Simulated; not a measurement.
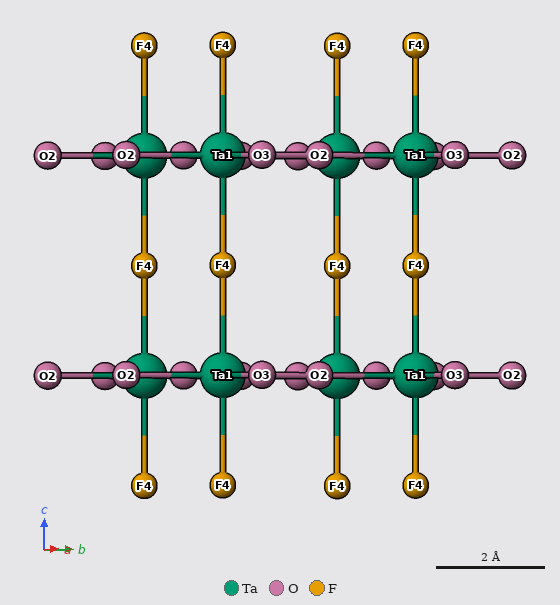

Reference structure: a symmetric starting cell of TaO2F. A ball-and-stick model of the cell of the calculation, seen from a free direction.

Theory: DFT PBE, scalar-relativistic, plane waves, PAW. Settings: plane-wave cutoff 420 eV; k-point mesh 8 × 8 × 8; occupations gaussian; smearing width 0.02 eV; no spin polarisation.

Change: A single atom, O2, is moved by 0.15 Å along +c. No relaxation follows. The starting cell wasn't computed here and needn't be at equilibrium, so the pressure needn't be due to the change alone.

Input
```yaml
crystal:
  lattice:
    - [3.88904, 0.0, 0.0]
    - [0.0, 3.88904, 0.0]
    - [0.0, 0.0, 4.109096]
  atoms:
    - { symbol: Ta, position: [0.0, 0.0, 0.0] }
    - { symbol: O, position: [0.0, 0.5, 0.0365043796] }
    - { symbol: O, position: [0.5, 0.0, 0.0] }
    - { symbol: F, position: [0.0, 0.0, 0.5] }
basis:
  ecutwfc: 420
kpoints:
  mp_grid: { grid: [8, 8, 8] }
hamiltonian:
  xc: pbe
scf:
  occupations: { method: gaussian, width: 0.02 }
output:
  forces: true
  stress: true
  eigenvalues: true
```

What does the calculation give for the changed structure?

Answer. Some distances before and after: O–Ta 1.945 → 1.945 to 1.950 Å. The space group (tolerance 0.01 Å) goes from P4/mmm (No. 123) to Pmm2 (No. 25). The pressure is −1.4 GPa (not all of it need come from the change, since the unchanged cell can be under pressure at this level too). The principal stresses (compression positive) are −0.1 GPa along c, −1.1 GPa along a, −3.1 GPa along b. The largest force is 0.51 eV/Å, on F4, along +c. The forces point partly back along the displacements (cosine −0.33).

Drawn alike, the variant:

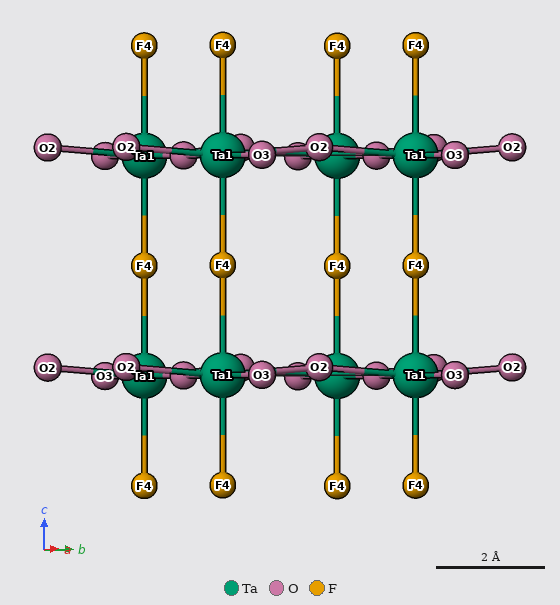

Timing: the PBE single point behind this (4 atoms in its input) took 7.1 s on one thread (processor not recorded). The program was a development build.
